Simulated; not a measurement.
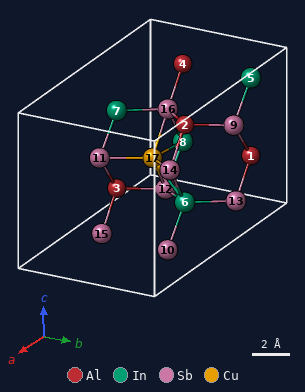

A defect cell of composition Al₄In₄CuSb₈, before the relaxation. A ball-and-stick model of the cell of the calculation (origin shifted), seen from a free direction.

Case: Cu interstitial, charge +0, atoms relaxed.

These are results of DFT PBEsol, scalar-relativistic, plane waves, PAW, not measurements.

Input
```yaml
crystal:
  lattice:
    - [4.4775490543, -4.4775490543, -6.3307047653]
    - [4.4775490543, 4.4775490543, 6.3307047653]
    - [-4.4775490543, -4.4775490543, 6.3307047653]
  atoms:
    - { symbol: Al, position: [0.5, 0.5, 0.0] }
    - { symbol: Al, position: [0.0, 0.5, 0.5] }
    - { symbol: Al, position: [0.0, 0.0, 0.0] }
    - { symbol: Al, position: [0.5, 0.0, 0.5] }
    - { symbol: In, position: [0.5, 0.5, 0.5] }
    - { symbol: In, position: [0.0, 0.5, 0.0] }
    - { symbol: In, position: [0.0, 0.0, 0.5] }
    - { symbol: In, position: [0.5, 0.0, 0.0] }
    - { symbol: Sb, position: [0.75, 0.6167466709, 0.3667466709] }
    - { symbol: Sb, position: [0.25, 0.6167466709, 0.8667466709] }
    - { symbol: Sb, position: [0.25, 0.1167466709, 0.3667466709] }
    - { symbol: Sb, position: [0.75, 0.1167466709, 0.8667466709] }
    - { symbol: Sb, position: [0.75, 0.6332533291, 0.8832533291] }
    - { symbol: Sb, position: [0.25, 0.6332533291, 0.3832533291] }
    - { symbol: Sb, position: [0.25, 0.1332533291, 0.8832533291] }
    - { symbol: Sb, position: [0.75, 0.1332533291, 0.3832533291] }
    - { symbol: Cu, position: [-0.0064365564, 0.2566265564, 0.2377592325], spin: 1.0 }
basis:
  ecutwfc: 420
  xc_grid: 2
kpoints:
  mp_grid: { grid: [3, 3, 3], shift: [0.0, 0.0, 0.0] }
hamiltonian:
  xc: pbesol
scf:
  occupations: { method: gaussian, width: 0.02 }
output:
  forces: true
  stress: false
  eigenvalues: true
  populations: true
  write_density: true
  write_potential: true
  elf: true
  volumetric_format: npy
magnetization:
  spin_polarized: true
relax:
  adjacent_minimum: "off"
  f_tol: 0.02
  max_steps: 60
```

Run as
```bash
dft run input.yaml --threads 4 --pin off --max-ram 10240MiB --backend cpu --events-out ev --progress --plain --runs-dir out
```

### Predict the outcome.

Over 9 accepted moves (10 points after the start) the energy falls by 69.2 meV per cell of the calculation. The largest force component goes from 0.18 to 0.012 eV/Å. 1 step only repeated the SCF at the same geometry. The forces were under the threshold at step 3 (counted from 0), but the run went on from there. The largest move is that of Cu17, 0.55 Å roughly along [−1 1 0]. Largest moves by element: Cu 0.55 Å, Al 0.26 Å, Sb 0.26 Å, In 0.13 Å. The cell stays as it was. Near-neighbour distances that change, for instance: Al2–Cu17 3.163 → 2.629 Å, Sb11–Cu17 2.898 → 3.186 Å, In8–Cu17 3.128 → 2.914 Å, In6–Cu17 3.047 → 2.905 Å. Among the angles between lasting bonds that change: In6–Cu17–Sb16 127.3° → 151.1°, In8–Cu17–Sb14 127.6° → 151.1°, Al4–Sb12–Cu17 174.8° → 157.0°. The program noted that the starting moments weren't kept. The run took 6.6 min on 4 threads of Intel(R) Xeon(R) 6975P-C (Granite Rapids), with other jobs on the host, peak memory 2.5 GiB.

Step by step:

```json
{"step": "0", "E − E(0), meV/atom": "0.00", "largest force component, eV/Å": "0.1827", "note": ""}
{"step": "1", "E − E(0), meV/atom": "-0.11", "largest force component, eV/Å": "0.1503", "note": ""}
{"step": "2", "E − E(0), meV/atom": "-1.41", "largest force component, eV/Å": "0.0317", "note": ""}
{"step": "3", "E − E(0), meV/atom": "-1.61", "largest force component, eV/Å": "0.0178", "note": ""}
{"step": "4", "E − E(0), meV/atom": "-1.81", "largest force component, eV/Å": "0.0289", "note": ""}
{"step": "5", "E − E(0), meV/atom": "-1.88", "largest force component, eV/Å": "0.0287", "note": ""}
{"step": "6", "E − E(0), meV/atom": "-2.20", "largest force component, eV/Å": "0.0783", "note": ""}
{"step": "7", "E − E(0), meV/atom": "-2.53", "largest force component, eV/Å": "0.0919", "note": ""}
{"step": "8", "E − E(0), meV/atom": "-3.93", "largest force component, eV/Å": "0.0623", "note": ""}
{"step": "9", "E − E(0), meV/atom": "-4.07", "largest force component, eV/Å": "0.0122", "note": ""}
{"step": "10", "E − E(0), meV/atom": "-4.07", "largest force component, eV/Å": "0.0122", "note": "same geometry, SCF repeated"}
```

The end point in the same view:

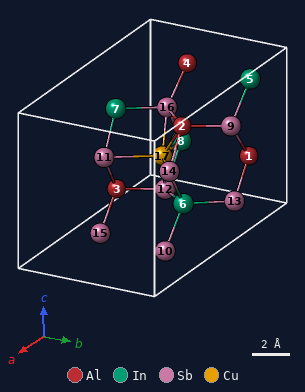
